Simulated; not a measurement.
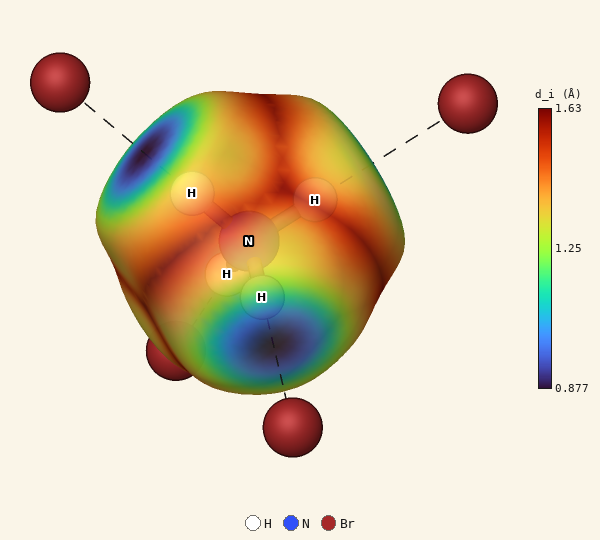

Hirshfeld surface computed for the H4N molecule in H4BrN in space group P-43m, coloured by d_i. Dashed lines lead to the closest neighbours outside.

The surface is where the fragment's share of the procrystal density (the sum of the densities of spherically averaged neutral Hartree-Fock atoms) equals one half. d_i and d_e are the distances from the surface to the nearest nucleus inside and outside. Van der Waals radii (Alvarez): H 1.20 Å, Br 1.86 Å, N 1.66 Å. X–H bonds are as in the structure, not normalised.

Origin of the cell: the end point of a relaxation with DFT PBE+D3(BJ), scalar-relativistic, plane waves, PAW.

```cif
data_structure
_symmetry_space_group_name_H-M 'P 1'
_symmetry_Int_Tables_number 1
_cell_length_a 3.9895
_cell_length_b 3.9895
_cell_length_c 3.9895
_cell_angle_alpha 90.000
_cell_angle_beta 90.000
_cell_angle_gamma 90.000
_cell_volume 63.50
loop_
_atom_site_label
_atom_site_type_symbol
_atom_site_fract_x
_atom_site_fract_y
_atom_site_fract_z
_atom_site_occupancy
H1 H 0.15073 0.15073 0.15073 1
H2 H 0.15073 0.84927 0.84927 1
H3 H 0.84927 0.84927 0.15073 1
H4 H 0.84927 0.15073 0.84927 1
Br1 Br 0.50000 0.50000 0.50000 1
N1 N 0.00000 0.00000 0.00000 1
```

> Which contact with the surroundings is the closest relative to the atoms' sizes?

H···Br at 2.41 Å, 79 % of the sum of the van der Waals radii.

> How is the surface shared among contacts (both directions of a pair summed)?

H···H 54 %, Br···H 46 %.

> Give the size and shape of the surface.

It encloses about 31.0 Å³, has an area of about 49 Å² and a globularity of 0.97 (1 for a sphere).

Cost: the PBE+D3(BJ) cell relaxation behind this (6 atoms in its input) took 5.9 s (wall time) on 4 threads of Arm Neoverse V2. Launch command: `dft run input.yaml --threads 4 --pin off --max-ram 9216MiB --backend cpu --events-out ev --progress --plain --runs-dir out`. The host was shared, and the program was a development build.
